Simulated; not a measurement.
**Run report: C16HSi16, single-point calculation (part 1 of 2)**

C16HSi16 (slab, 33 atoms in the cell), computed with DFT PBE+D3(BJ), scalar-relativistic, plane waves, PAW, PAW set soft_1, spin-polarised.

The structure derives from an entry of the Crystallography Open Database. Figures and captions count atoms from 1; the log counts them from 0 in places.

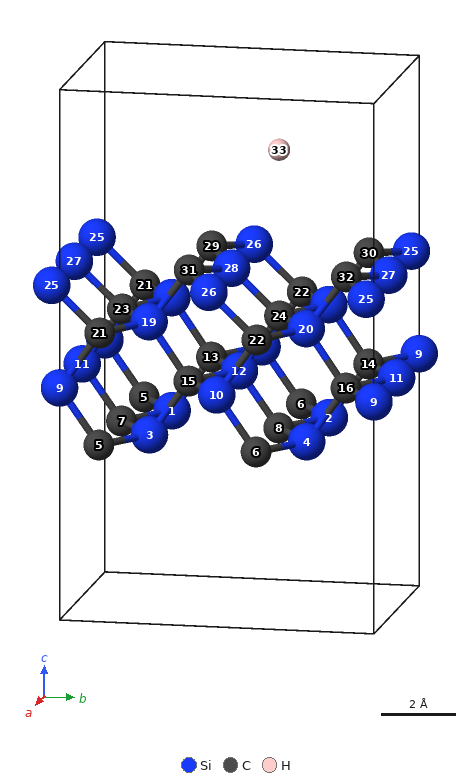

Figure 1. The structure (ball-and-stick view of the cell of the calculation, with the vacuum cut short, seen slightly off an axis; atoms are numbered from 1 in the order of the input). An atom can appear more than once, as a periodic image.

**Results in brief**

```json
{"quantity": "outcome", "value": "converged"}
{"quantity": "electrons treated", "value": "129"}
{"quantity": "free energy", "value": "−14193.1790 eV"}
{"quantity": "vacuum level above the Fermi level, top face", "value": "5.00 eV"}
{"quantity": "vacuum level above the Fermi level, bottom face", "value": "4.92 eV"}
{"quantity": "Fermi energy", "value": "−0.688 eV"}
{"quantity": "gap on the k-point mesh", "value": "0.34 eV"}
{"quantity": "net moment of the cell", "value": "1.00 μB"}
{"quantity": "integrated absolute moment", "value": "1.02 μB"}
{"quantity": "vacuum level above the Fermi level (upper face)", "value": "5.00 eV"}
{"quantity": "largest force (length of the vector)", "value": "3.302 eV/Å"}
{"quantity": "hardware", "value": "4 threads of Arm Neoverse V1, 24 GiB of memory available, shared host"}
{"quantity": "wall time", "value": "89 s (CPU time 5.6 min)"}
{"quantity": "peak memory", "value": "2.9 GiB"}
```

The program warns: no lower state was ruled out; the exchange-correlation potential is rough where the density is thin.

**Input**
```yaml
crystal:
  lattice:
    - [6.1500408254, 0.0, 0.0]
    - [0.0, 8.6974711445, 0.0]
    - [0.0, 0.0, 22.0240399528]
  atoms:
    - { symbol: Si, position: [0.25, 0.25, 0.1816197214] }
    - { symbol: Si, position: [0.25, 0.75, 0.1816197214] }
    - { symbol: Si, position: [0.75, 0.25, 0.1816197214] }
    - { symbol: Si, position: [0.75, 0.75, 0.1816197214] }
    - { symbol: C, position: [0.0, 0.125, 0.1816197214] }
    - { symbol: C, position: [0.0, 0.625, 0.1816197214] }
    - { symbol: C, position: [0.5, 0.125, 0.1816197214] }
    - { symbol: C, position: [0.5, 0.625, 0.1816197214] }
    - { symbol: Si, position: [0.0, 0.0, 0.2514302652] }
    - { symbol: Si, position: [0.0, 0.5, 0.2514302652] }
    - { symbol: Si, position: [0.5, 0.0, 0.2514302652] }
    - { symbol: Si, position: [0.5, 0.5, 0.2514302652] }
    - { symbol: C, position: [0.25, 0.375, 0.2514302652] }
    - { symbol: C, position: [0.25, 0.875, 0.2514302652] }
    - { symbol: C, position: [0.75, 0.375, 0.2514302652] }
    - { symbol: C, position: [0.75, 0.875, 0.2514302652] }
    - { symbol: Si, position: [0.25, 0.2487676401, 0.3241346089] }
    - { symbol: Si, position: [0.25, 0.7487676401, 0.3241346089] }
    - { symbol: Si, position: [0.75, 0.2487676401, 0.3241346089] }
    - { symbol: Si, position: [0.75, 0.7487676401, 0.3241346089] }
    - { symbol: C, position: [0.0, 0.1276672686, 0.3228359847] }
    - { symbol: C, position: [0.0, 0.6276672686, 0.3228359847] }
    - { symbol: C, position: [0.5, 0.1276672686, 0.3228359847] }
    - { symbol: C, position: [0.5, 0.6276672686, 0.3228359847] }
    - { symbol: Si, position: [0.0, 0.9750565934, 0.3803269229] }
    - { symbol: Si, position: [0.0, 0.4750565934, 0.3803269229] }
    - { symbol: Si, position: [0.5, 0.9750565934, 0.3803269229] }
    - { symbol: Si, position: [0.5, 0.4750565934, 0.3803269229] }
    - { symbol: C, position: [0.25, 0.3762727029, 0.3915739334] }
    - { symbol: C, position: [0.25, 0.8762727029, 0.3915739334] }
    - { symbol: C, position: [0.75, 0.3762727029, 0.3915739334] }
    - { symbol: C, position: [0.75, 0.8762727029, 0.3915739334] }
    - { symbol: H, position: [0.5, 0.6262727029, 0.5323292174], spin: 1.0 }
basis:
  ecutwfc: 420
kpoints:
  mp_grid: { grid: [5, 3, 1] }
hamiltonian:
  xc: pbe
  pseudopotentials: { kind: paw, paw: { folder: soft_1 } }
  dispersion: d3bj
scf:
  occupations: { method: gaussian, width: 0.05 }
output:
  forces: true
  eigenvalues: true
  populations: true
  write_density: true
  write_potential: true
  elf: true
  volumetric_format: npy
magnetization:
  spin_polarized: true
efield:
  axis: 3
  dipole_correction: true
  ramp_width: 0.04
```

Command:
```bash
dft run input.yaml --threads 4 --pin off --max-ram 12288MiB --backend cpu --events-out ev --progress --plain --runs-dir out
```

**The program's output**
```
Engine: dft, aarch64-unknown-linux-gnu
Pseudopotentials: kind: paw
Pseudopotential: Si, paw, valence charge 4, recommended cutoff 420 eV (normal), [file]
Pseudopotential: C, paw, valence charge 4, recommended cutoff 420 eV (normal), [file]
Pseudopotential: H, paw, valence charge 1, recommended cutoff 420 eV (normal), [file]
Functional definition: PBE
  parameter kappa = 0.804
  parameter beta = 0.06672455060314922
  exchange = pbe_x(kappa = kappa, mu = beta*pi^2/3)
  correlation = pbe_c(beta = beta)
Crystal: 33 atoms, lattice volume = 1178.062 Å³
Basis set: ecut = 420 eV, 23025 PW (Γ), exchange–correlation on 90×120×300 points (8 copies of the dense FFT grid, shifted against one another)
Bands: 98, of which v1, the nominal top of the filled ones, is band 65 counted from 1 (64 counted from 0)
Symmetry: 2 space group operations
k-points: 6 of 15 (time reversal used)
Non-local potential: Si, projectors of the file, l = 0: 2, l = 1: 2, l = 2: 1
Non-local potential: C, projectors of the file, l = 0: 2, l = 1: 2, l = 2: 1
Non-local potential: H, projectors of the file, l = 0: 2, l = 1: 1
PAW form: soft (Blöchl's): semilocal exchange-correlation on the pseudo side does not see the compensation charge
PAW one-centre angular grid: Si, 110 points (default); XC on 64 Gauss nodes
PAW one-centre angular grid: C, 110 points (default); XC on 64 Gauss nodes
PAW one-centre angular grid: H, 110 points (default); XC on 64 Gauss nodes
Starting moments: Σ|m| = 1 μB on 1 of 33 sites
Initial wavefunctions: pseudopotential atomic-orbital guess
Functional: x = pbe(κ = 0.804, μ = 0.2195149727645171), c = pbe(β = 0.06672455060314922)
SCF iter   1: F=—  HF=-14230.534890 eV  |F-HF|=—  |Δ(HF+E_count)|=         —  Δρ=4.27e-2 (↑4.27e-2 ↓4.27e-2)  dr2=1.28e2  dr2_m=5.92e-3  M=1.000 μB ∫|m|=1.024 μB  β_m=1.00  ethr=3.10e-3  p=0.000 e·Å  D=5.03e-9 V/Å  ΔV_dip=-0.00 eV  dr2_dipole=3.22e-1  V_vac-E_F(+/−)=7.61/7.61 eV  ⟨swp⟩=8.3  Hψ=7030  notcnv=0  defer=156
efield: sawtooth ramp at fractional position 0.8370 (placed from the atoms, in the widest stretch of the axis that holds none; the zero of the levels goes with the place), width 0.0400; the density the first Hamiltonian is built on has a dipole p = 0.000 e·Å; the dipole correction subtracts the counter field D = 5.03e-9 V/Å, which shifts the + side's vacuum level by -0.00 eV against the − side's; the planar-averaged density in the ramp window peaks in size at 4.6e-7 e/Å³
preconditioner: auto → Resta (q_TF=auto, 1.887 Å⁻¹)  ε∞=2.1  [insulator: Δε(μ)=0.660 eV  Ē_g=11.861 eV  σ=0.050 eV  W_gap=1.00  n_scr=134 (ndim 8)  ℏωp=12.3 eV  f_vac=0.584  D(μ)=0.00/eV (n_scr^D=0)  ε∞_Penn≈2.1  vacuum switching on, ρ_ref=1.0e-2 e/Å³]
spin=Collinear: Resta preconditioning applied to the charge; magnetization (m = ρ↑ − ρ↓) channel mixes plain (no charge-response kernel on spin).
SCF iter   2: F=—  HF=-14198.434342 eV  |F-HF|=—  |Δ(HF+E_count)|=    3.21e1  Δρ=1.75e-2 (↑1.75e-2 ↓1.75e-2)  dr2=1.99e1  dr2_m=2.06e-3  M=1.000 μB ∫|m|=1.012 μB  β_m=1.00  ethr=3.10e-3  p=-0.313 e·Å  D=-4.81e-2 V/Å  ΔV_dip=1.06 eV  dr2_dipole=8.50e-2  V_vac-E_F(+/−)=7.13/6.07 eV  ⟨swp⟩=5.8  Hψ=3086  notcnv=0  defer=335  κ⁻¹=1.0e0(r=1)
SCF iter   3: F=—  HF=-14193.569097 eV  |F-HF|=—  |Δ(HF+E_count)|=    4.87e0  Δρ=8.22e-3 (↑8.22e-3 ↓8.21e-3)  dr2=2.20e0  dr2_m=9.96e-4  M=1.000 μB ∫|m|=1.015 μB  β_m=1.00  ethr=3.10e-3  p=-0.079 e·Å  D=-1.21e-2 V/Å  ΔV_dip=0.27 eV  dr2_dipole=5.94e-3  V_vac-E_F(+/−)=5.44/5.17 eV  ⟨swp⟩=4.0  Hψ=2210  notcnv=0  defer=321  κ⁻¹=4.2e-2(r=2)
SCF iter   4: F=—  HF=-14193.291853 eV  |F-HF|=—  |Δ(HF+E_count)|=   2.77e-1  Δρ=5.26e-3 (↑5.26e-3 ↓5.22e-3)  dr2=9.63e-1  dr2_m=4.39e-4  M=1.000 μB ∫|m|=1.020 μB  β_m=1.00  ethr=1.71e-3  p=-0.120 e·Å  D=-1.84e-2 V/Å  ΔV_dip=0.41 eV  dr2_dipole=7.46e-2  V_vac-E_F(+/−)=5.50/5.09 eV  ⟨swp⟩=2.6  Hψ=1434  notcnv=0  defer=320  κ⁻¹=1.3e-2(r=3)
SCF iter   5: F=—  HF=-14193.205831 eV  |F-HF|=—  |Δ(HF+E_count)|=   8.60e-2  Δρ=2.09e-3 (↑2.09e-3 ↓2.09e-3)  dr2=4.21e-1  dr2_m=7.28e-5  M=1.000 μB ∫|m|=1.021 μB  β_m=1.00  ethr=7.47e-4  p=0.061 e·Å  D=9.42e-3 V/Å  ΔV_dip=-0.21 eV  dr2_dipole=1.03e-1  V_vac-E_F(+/−)=4.95/5.16 eV  ⟨swp⟩=3.4  Hψ=1470  notcnv=0  defer=315  κ⁻¹=4.0e-3(r=4)
SCF iter   6: F=—  HF=-14193.172001 eV  |F-HF|=—  |Δ(HF+E_count)|=   3.38e-2  Δρ=1.27e-3 (↑1.27e-3 ↓1.27e-3)  dr2=4.56e-2  dr2_m=2.57e-5  M=1.000 μB ∫|m|=1.020 μB  β_m=1.20  ethr=3.27e-4  p=-0.020 e·Å  D=-3.04e-3 V/Å  ΔV_dip=0.07 eV  dr2_dipole=2.88e-4  V_vac-E_F(+/−)=5.05/4.98 eV  ⟨swp⟩=2.7  Hψ=1236  notcnv=0  defer=315
Mixer restart at iter 6: flushing history
spin-set hold released at iteration 6 (site moments contracting): the magnetisation degrees of freedom join the quasi-Newton model from the next iteration; the mixer history was flushed
SCF iter   7: F=—  HF=-14193.173064 eV  |F-HF|=—  |Δ(HF+E_count)|=   1.06e-3  Δρ=8.63e-4 (↑8.63e-4 ↓8.60e-4)  dr2=2.14e-2  dr2_m=1.06e-6  M=1.000 μB ∫|m|=1.019 μB  β_m=1.20  ethr=3.54e-5  p=-0.030 e·Å  D=-4.55e-3 V/Å  ΔV_dip=0.10 eV  dr2_dipole=2.24e-4  V_vac-E_F(+/−)=5.05/4.95 eV  ⟨swp⟩=2.6  Hψ=1524  notcnv=0  defer=315  κ⁻¹=1.0e0(r=1)
density mixer auto → broyden: gapped, with many states about μ (density of states about μ 0.62 of a free-electron gas's, 134 screened modes)
SCF iter   8: F=—  HF=-14193.176939 eV  |F-HF|=—  |Δ(HF+E_count)|=   3.88e-3  Δρ=4.11e-4 (↑4.08e-4 ↓4.11e-4)  dr2=1.07e-2  dr2_m=7.24e-7  M=1.000 μB ∫|m|=1.019 μB  β_m=1.20  ethr=1.66e-5  p=-0.015 e·Å  D=-2.36e-3 V/Å  ΔV_dip=0.05 eV  dr2_dipole=1.80e-3  V_vac-E_F(+/−)=5.01/4.95 eV  ⟨swp⟩=2.4  Hψ=1439  notcnv=0  defer=315  κ⁻¹=4.5e-1(r=2)
SCF iter   9: F=—  HF=-14193.178249 eV  |F-HF|=—  |Δ(HF+E_count)|=   1.31e-3  Δρ=1.82e-4 (↑1.81e-4 ↓1.82e-4)  dr2=1.49e-3  dr2_m=5.01e-7  M=1.000 μB ∫|m|=1.020 μB  β_m=1.20  ethr=8.26e-6  p=-0.027 e·Å  D=-4.17e-3 V/Å  ΔV_dip=0.09 eV  dr2_dipole=5.25e-5  V_vac-E_F(+/−)=5.02/4.93 eV  ⟨swp⟩=2.1  Hψ=1085  notcnv=0  defer=315  κ⁻¹=2.9e-2(r=3)
SCF iter  10: F=—  HF=-14193.178920 eV  |F-HF|=—  |Δ(HF+E_count)|=   6.71e-4  Δρ=5.15e-5 (↑5.07e-5 ↓5.15e-5)  dr2=1.36e-4  dr2_m=1.55e-7  M=1.000 μB ∫|m|=1.020 μB  β_m=1.20  ethr=1.16e-6  p=-0.024 e·Å  D=-3.73e-3 V/Å  ΔV_dip=0.08 eV  dr2_dipole=6.77e-6  V_vac-E_F(+/−)=5.01/4.93 eV  ⟨swp⟩=2.7  Hψ=1720  notcnv=0  defer=315  κ⁻¹=5.2e-3(r=4)
SCF iter  11: F=—  HF=-14193.179031 eV  |F-HF|=—  |Δ(HF+E_count)|=   1.11e-4  Δρ=2.58e-5 (↑2.58e-5 ↓2.57e-5)  dr2=2.33e-5  dr2_m=1.83e-8  M=1.000 μB ∫|m|=1.020 μB  β_m=1.20  ethr=1.06e-7  p=-0.023 e·Å  D=-3.55e-3 V/Å  ΔV_dip=0.08 eV  dr2_dipole=6.64e-7  V_vac-E_F(+/−)=5.00/4.93 eV  ⟨swp⟩=3.0  Hψ=1758  notcnv=0  defer=315  κ⁻¹=4.3e-4(r=5)
SCF iter  12: F=—  HF=-14193.178944 eV  |F-HF|=—  |Δ(HF+E_count)|=   8.70e-5  Δρ=1.10e-5 (↑1.10e-5 ↓1.10e-5)  dr2=3.90e-6  dr2_m=1.47e-8  M=1.000 μB ∫|m|=1.020 μB  β_m=1.20  ethr=1.80e-8  p=-0.023 e·Å  D=-3.61e-3 V/Å  ΔV_dip=0.08 eV  dr2_dipole=1.25e-7  V_vac-E_F(+/−)=5.00/4.92 eV  ⟨swp⟩=2.0  Hψ=1757  notcnv=0  defer=315  κ⁻¹=6.4e-5(r=6)
SCF iter  13: F=—  HF=-14193.178952 eV  |F-HF|=—  |Δ(HF+E_count)|=   8.13e-6  Δρ=4.81e-6 (↑4.76e-6 ↓4.81e-6)  dr2=8.37e-7  dr2_m=2.00e-9  M=1.000 μB ∫|m|=1.020 μB  β_m=1.20  ethr=3.02e-9  p=-0.023 e·Å  D=-3.61e-3 V/Å  ΔV_dip=0.08 eV  dr2_dipole=3.41e-9  V_vac-E_F(+/−)=5.00/4.92 eV  ⟨swp⟩=2.7  Hψ=1539  notcnv=0  defer=315  κ⁻¹=2.6e-5(r=7)
SCF iter  14: F=—  HF=-14193.178954 eV  |F-HF|=—  |Δ(HF+E_count)|=   1.35e-6  Δρ=1.58e-6 (↑1.58e-6 ↓1.56e-6)  dr2=1.27e-7  dr2_m=2.97e-10  M=1.000 μB ∫|m|=1.020 μB  β_m=1.20  ethr=6.49e-10  p=-0.024 e·Å  D=-3.61e-3 V/Å  ΔV_dip=0.08 eV  dr2_dipole=4.72e-9  V_vac-E_F(+/−)=5.00/4.92 eV  ⟨swp⟩=2.0  Hψ=1498  notcnv=0  defer=315  κ⁻¹=9.5e-6(r=8)
SCF iter  15: F=-14193.178954 eV  HF=-14193.178954 eV  |F-HF|=5.42e-8  |Δ(HF+E_count)|=   1.28e-7  Δρ=5.91e-7 (↑5.91e-7 ↓5.91e-7)  dr2=1.54e-8  dr2_m=1.08e-10  M=1.000 μB ∫|m|=1.020 μB  ethr=7.75e-11  p=-0.024 e·Å  D=-3.62e-3 V/Å  ΔV_dip=0.08 eV  dr2_dipole=3.41e-10  V_vac-E_F(+/−)=5.00/4.92 eV  ⟨swp⟩=47.2  Hψ=16185  notcnv=0
SCF 1 converged in 15 iterations: F = -14193.178954 eV  dr2 = 1.54e-8
  greatest PAW one-centre occupation: 0.663 electrons in one spin orbital (limit 2), on the C atom at site 30 (counted from 0), in its partial waves of l = 0
```

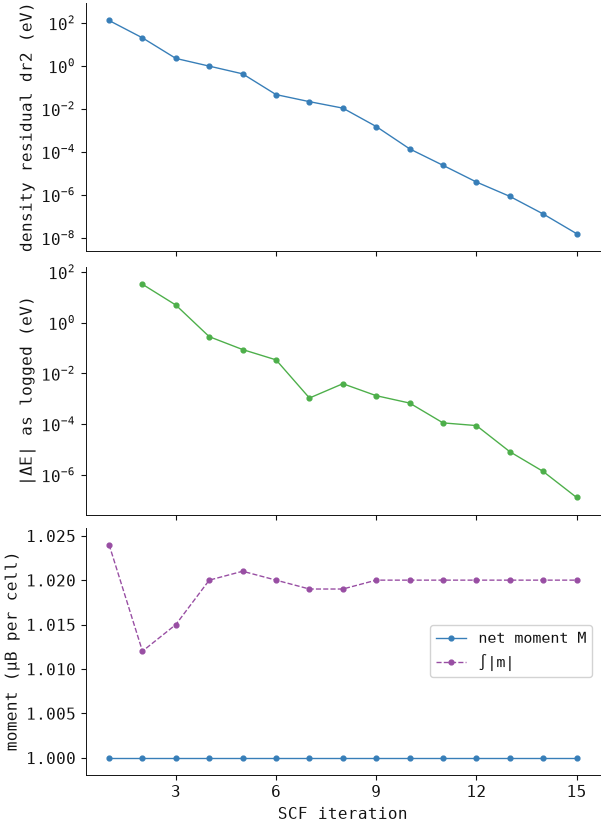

Figure 2. Convergence of the self-consistent field: density residual dr2, size of the energy change and magnetic moment against the SCF iteration. The residual falls at every step. The net moment stays at 1.0 μB per cell.

```
WARN: The output density's exchange-correlation potential varies sharply where the density is thin. Do not read a vacuum level from v_tot or v_xc, or from such a field of the output density. On a cell that repeats whose density bears no net charge and no dipole along the vacuum's axis use v_es (v_loc + v_h of the components); under efield.dipole_correction with no amplitude use v_es + v_field, which holds any external_charges[].barrier, or the levels of the report's work_function block, which leave it out; under a non-zero efield.amplitude the vacuum is tilted and has no level; on a cell that repeats and bears such a dipole with no correction it is tilted too, and efield.dipole_correction with no amplitude gives each side of its ramp a level where efield: is served; in a cell that repeats whose density bears a net charge (total_charge, or a fill off its count) it is curved and has none; of a slab under crystal.periodic whose density bears no net charge use v_es, which has a level on each side, short of where the two are joined; of another it falls or rises all the way out and has none; of a slab beside external_charges read slab_vacuum_level instead, which it has where they leave it neutral. The grid or the basis barely resolves most such structure, and the values can differ between equally converged runs; as a rule a tighter scf.convergence.dr2_threshold does not remove it. Where the density itself ripples (under the LDA too) a higher basis.ecutwfc lessens it. The files hold the spikes' plane waves up to the density's cutoff. Files: v_tot_of_output_density and the like, and their columns of v_z.tsv (output.write_potential); v_xc_of_output_density and the like, and their columns of v_comp_z.tsv (output.write_potential_components). Measured: with its Gaussian average of σ = 0.25 Å subtracted twice, the exchange-correlation potential is over 0.1 eV at 1745 of the grid points where the equally averaged density (valence and model cores) is under 1e-3 e/Å³, and 1.24 eV at the most among them, at an averaged density of 1.6e-4 e/Å³. The input density's (outcome.potential() and, of a run that writes arrays, v_tot and v_xc) is over 0.1 eV, so measured, at 1487 points of its own thin density, 1.25 eV at the most. See output.write_potential in the manual, Limitations
this state was not tested for a lower state beside it, because the mixer in use, unlike msr1, does not test its closes by its own steps (another_mixer; see scf.mixing.algorithm and scf.lower_state_search)
SCF converged after 15 iterations
Magnetization: 1.0000 μB (65.0000 up, 64.0000 down)
Absolute magnetization: 1.0204 μB (∫|ρ↑−ρ↓|, with the PAW one-centre terms)
Spin contamination: 0.0003 ħ² per cell (⟨S²⟩ above its minimum at these occupations)
```
